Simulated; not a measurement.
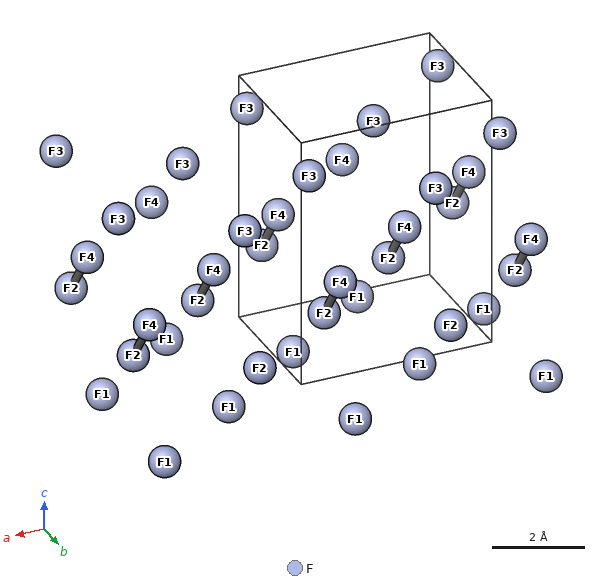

This is a symmetric starting cell of F (made from another compound by putting F in place of Cl). Style: ball-and-stick. Shown: the conventional cell (2 times the calculation's cell), repeated 2 × 2 × 1 with one cell outlined, from a free direction. Lengths and directions refer to the drawn axes.

Level of theory: DFT PBEsol, scalar-relativistic, plane waves, PAW. Set-up: plane-wave cutoff 420 eV; k-point mesh 10 × 10 × 6; occupations gaussian; smearing width 0.02 eV; no spin polarisation.

The variant: All lengths are scaled by +0.9 % (volume +2.7 %), the atoms keeping their fractional coordinates. No relaxation follows. The starting cell wasn't computed here and needn't be at equilibrium, so the pressure needn't be due to the change alone.

Question: What does the calculation give for the changed structure?

Answer: Among the bonded contacts that change: F–F 1.486 → 1.500 Å. The space group stays Cmce (No. 64). The pressure is −5.1 GPa (not all of it need come from the change, since the unchanged cell can be under pressure at this level too). The principal stresses (compression positive) are 4.6 GPa along a, −5.6 GPa along b, −14.3 GPa along c. The largest forces, 2.3 eV/Å, act on F1, F2, F3 and F4; on F1 it points along [0 3 −2].

The PBEsol single point behind this (4 atoms in its input) needed 8.4 s of wall time on one thread (processor not recorded). The command was `dft run input.yaml --threads 1 --pin off --max-ram 1331MiB --backend cpu --events-out ev --progress --plain --runs-dir out`. The program was a development build.
